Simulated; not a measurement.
Input file:

```
crystal:
  lattice:
    - [4.93996477, 0.0, 0.0]
    - [0.0, 4.93996477, 0.0]
    - [0.0, 0.0, 4.93996477]
  atoms:
    - { symbol: Ge, position: [0.0, 0.0, 0.0] }
    - { symbol: Ge, position: [0.5, 0.5, 0.5] }
    - { symbol: Mo, position: [0.25, 0.0, 0.5] }
    - { symbol: Mo, position: [0.75, 0.0, 0.5] }
    - { symbol: Mo, position: [0.0, 0.5, 0.25] }
    - { symbol: Mo, position: [0.0, 0.5, 0.75] }
    - { symbol: Mo, position: [0.5, 0.75, 0.0] }
    - { symbol: Mo, position: [0.5, 0.25, 0.0] }
basis:
  ecutwfc: 420
kpoints:
  mp_grid: { grid: [8, 8, 8] }
hamiltonian:
  xc: pbe
scf:
  occupations: { method: gaussian, width: 0.1 }
output:
  forces: true
  stress: true
  eigenvalues: true
  write_density: true
  write_potential: true
  elf: true
  volumetric_format: npy
relax:
  adjacent_minimum: "off"
  f_tol: 0.01
  max_steps: 80
  cell: { stress_tol: 0.05 }
```

Run with:

```sh
dft run input.yaml --threads 1 --pin off --max-ram 2560MiB --backend cpu --events-out ev --progress --plain --runs-dir out
```

Below, planes, directions and counts refer to the conventional cell (a = 4.96 Å, b = 4.96 Å, c = 4.96 Å, α = 90.00°, β = 90.00°, γ = 90.00°).

The fields are those of the run's last geometry, not of the input's.

Space group Pm-3n; a structure taken from a database or generated by program, which may or may not match a known phase; computed without spin polarisation.

These are results of DFT PBE, scalar-relativistic, plane waves, PAW, not measurements.

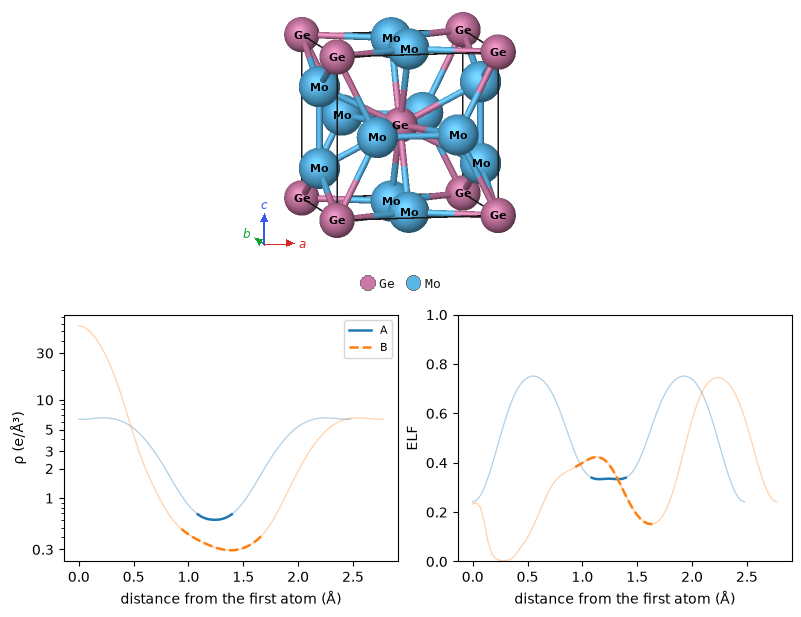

GeMo₃. Valence electron density and ELF along straight lines between neighbouring atoms. Thin, pale parts lie inside the atomic spheres. The structure is drawn too.

The density is the valence pseudo-density of a PAW calculation; it isn't the true density close to the nuclei.

### Which curve belongs to which contact (Ge–Mo and Mo–Mo)? The first atom named is at distance zero.

Curve A: Mo–Mo (2.48 Å): the density is about 0.6 e/Å³ at the midpoint; the ELF is about 0.35 at the midpoint. Curve B: Ge–Mo (2.77 Å): the density is about 0.29 e/Å³ at the midpoint; the ELF is about 0.30 at the midpoint: no shared electron pair shows on this line.

Time and hardware: a run of the PBE cell relaxation behind this (8 atoms in its input) took 1.9 min of wall time on one thread of Intel Xeon Platinum 8259CL (Skylake/Cascade Lake), with a peak memory of 0.61 GiB. The host was shared, so the time is rough. The program was a development build.
